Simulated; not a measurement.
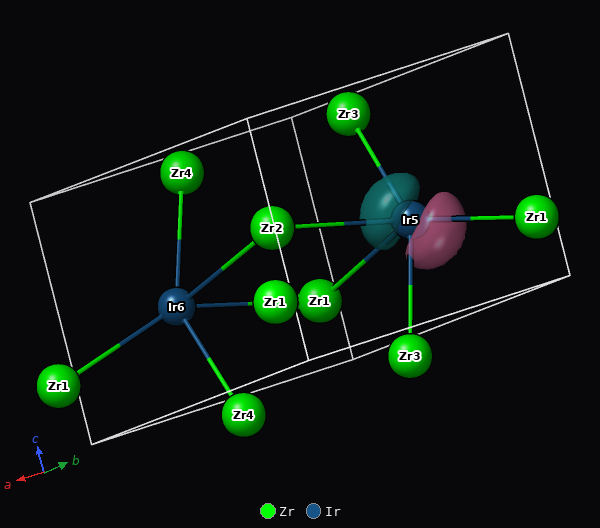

Zr2Ir: one atom of the 6-atom cell (and its periodic copies) was moved a little. Density after less density before, teal at +0.4 and pink at −0.4 e/Å³, seen at an oblique angle; cell a = 5.43 Å, b = 5.43 Å, c = 5.43 Å, α = 106.51°, β = 106.51°, γ = 115.57°. The lobes lie largely inside the PAW sphere, where the density is a smoothed one.

Space group I4/mcm. The cell comes from a database of computed structures, not from a measurement.

Theory: DFT r2SCAN, scalar-relativistic, plane waves, PAW.

Question: Which atom moved, and which way?

Answer: Ir5 moved towards the teal lobe, up and to the left in the picture. In the run the shift was 0.10 Å along [1 0 1] in the axes of the cell drawn.

Question: How much does the computed force on the atom change?

Answer: The force on it changes by 0.56 eV/Å along the move, against it: a stiffness of about 5.6 eV/Å² for this sublattice shift.

Run times: 3.6 min (moved atom) and 82 s (base cell), on 2 threads of Arm Neoverse N1 (shared host).
